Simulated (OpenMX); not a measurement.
## A series of single points on ScF3

System: ScF3 (Pm-3m, 4 atoms in the cell).
Method: Kohn-Sham DFT of a periodic cell, LDA, OpenMX 2013 LDA set, no spin polarisation (OpenMX 3.8.5).

The 7 runs differ only in the geometry, by an even scaling of the cell at fixed fractional positions. The structure derives from an entry of the Crystallography Open Database.

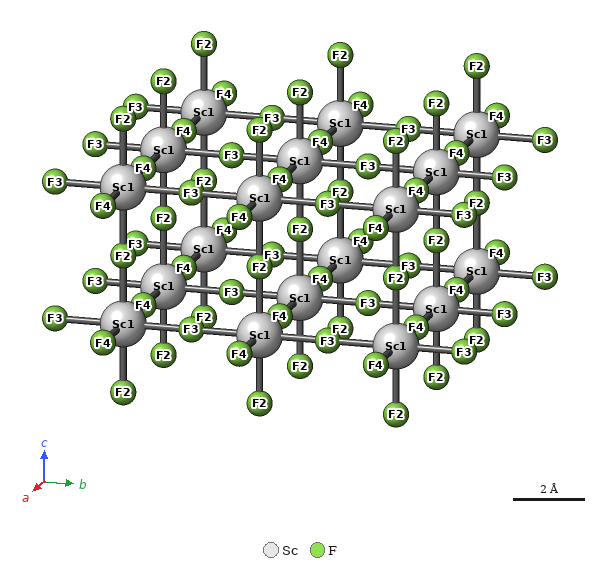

Figure 1. The structure of run 4 (ball-and-stick view of the cell of the calculation, repeated 2 × 2 × 1, seen slightly off an axis; bonded neighbours outside the cell are drawn too; atoms are numbered from 1 in the order of the input). An atom can appear more than once, as a periodic image.

**Input of run 4**
```
System.CurrrentDirectory             ./
System.Name                          ScF3
DATA.PATH                            ./DFT_DATA13
level.of.stdout                      1
level.of.fileout                     0
Species.Number                       2
<Definition.of.Atomic.Species
  Sc  Sc7.0-s3p2d2           Sc_CA13
  F   F6.0-s2p2d1            F_CA13
Definition.of.Atomic.Species>

Atoms.Number                         4
Atoms.SpeciesAndCoordinates.Unit     FRAC
<Atoms.SpeciesAndCoordinates
    1  Sc    0.0000000000    0.0000000000    0.0000000000   5.500  5.500
    2  F     0.0000000000    0.0000000000    0.5000000000   3.500  3.500
    3  F     0.0000000000    0.5000000000    0.0000000000   3.500  3.500
    4  F     0.5000000000    0.0000000000    0.0000000000   3.500  3.500
Atoms.SpeciesAndCoordinates>

Atoms.UnitVectors.Unit               Ang
<Atoms.UnitVectors
     4.0124500000    0.0000000000    0.0000000000
     0.0000000000    4.0124500000    0.0000000000
     0.0000000000    0.0000000000    4.0124500000
Atoms.UnitVectors>

scf.XcType                           LDA
scf.SpinPolarization                 off
scf.ElectronicTemperature            580.226
scf.energycutoff                     400.0
scf.maxIter                          100
scf.EigenvalueSolver                 band
scf.Kgrid                            7 7 7
scf.Mixing.Type                      rmm-diisk
scf.Init.Mixing.Weight               0.05
scf.Min.Mixing.Weight                0.001
scf.Max.Mixing.Weight                0.3
scf.Mixing.History                   25
scf.Mixing.StartPulay                8
scf.criterion                        1.0e-8
scf.stress.tensor                    on
MD.Type                              nomd
Band.dispersion                      on
Band.Nkpath                          6
<Band.kpath
   11   0.000000  0.000000  0.000000    0.000000  0.500000  0.000000  G X
   11   0.000000  0.500000  0.000000    0.500000  0.500000  0.000000  X M
   15   0.500000  0.500000  0.000000    0.000000  0.000000  0.000000  M G
   18   0.000000  0.000000  0.000000    0.500000  0.500000  0.500000  G R
   15   0.500000  0.500000  0.500000    0.000000  0.500000  0.000000  R X
   11   0.500000  0.500000  0.000000    0.500000  0.500000  0.500000  M R
Band.kpath>
```

Command:
```bash
openmx ScF3.dat -nt 1 > ScF3.std
```

Run 6 has the same physical settings and fractional positions; its lattice vectors (Å) are:
```
   4.065251    0.000000    0.000000
   0.000000    4.065251    0.000000
   0.000000    0.000000    4.065251
```

**Results, with one run withheld**

```tsv
run	volume per atom (Å³)	free energy per atom, from the lowest run given (meV)	gap on the mesh (eV)
1	15.181	11.45	6.37
2	15.504	3.26	6.27
3	15.827	0.00	6.16
4	16.150	1.15	6.06
5	16.473	6.13	5.96
6	16.796	?	?
7	17.119	26.36	5.76
```

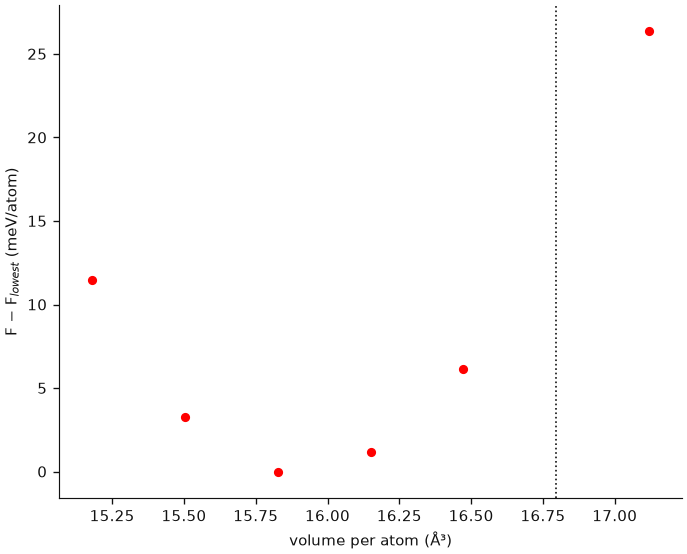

Figure 2. Free energy per atom of the runs given; the dotted line marks run 6.

Estimate the energy of run 6 from the others.

A cubic polynomial in V^(−2/3) (the Birch–Murnaghan form), fitted to the 6 runs given, misses them by at most 0.03 meV per atom. With x = V^(−2/3) − 0.15735 Å⁻², it reads F = 0.18121 − 734.52 x + 4.6332e+05 x² + 7.7094e+05 x³ (meV per atom). At run 6 it gives 14.69 meV per atom, and the run itself gives 14.66. The fit has its minimum at 15.901 Å³ per atom, where V d²F/dV² gives 104 GPa: the bulk modulus at this level, since symmetry fixes the shape and the positions. The gap on the mesh goes, without turning, from 6.37 eV in run 1 to 5.76 eV in run 7; run 6 has 5.86 eV. These are gaps of this functional on this mesh, which can miss the band edges; they aren't the measured gap.

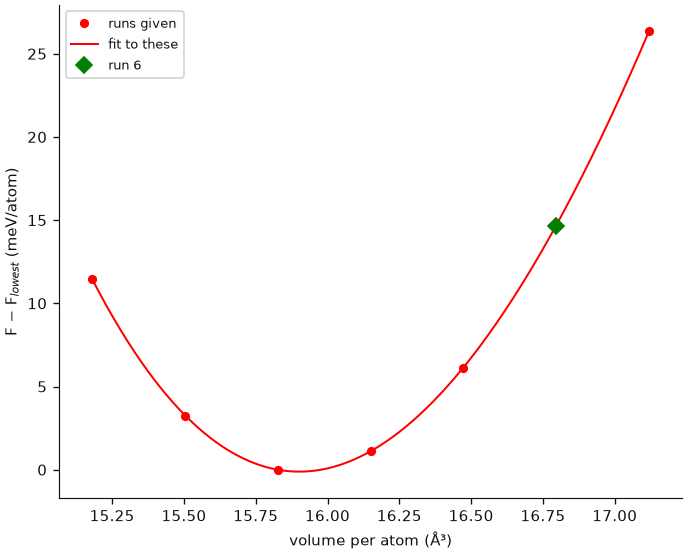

Figure 3. The fit and the withheld run.

**Some lines of the output (run 6)**
```
[...]
  Cell_Volume =    453.376230669199 (Bohr^3)
        Total energy (Hartree) at MD = 1
   kloop=0
   kloop=1
   kloop=171
```

Notes: With a small basis of atomic orbitals these values can differ much from converged plane-wave results.

Wall-clock times with 4 atoms in the input: LDA single point (6 runs), 74 to 87 s each; LDA band structure, 89 s. They ran on one thread of Arm Neoverse V2. The times give a sense of scale, and aren't a controlled comparison. The hosts were shared with other jobs.
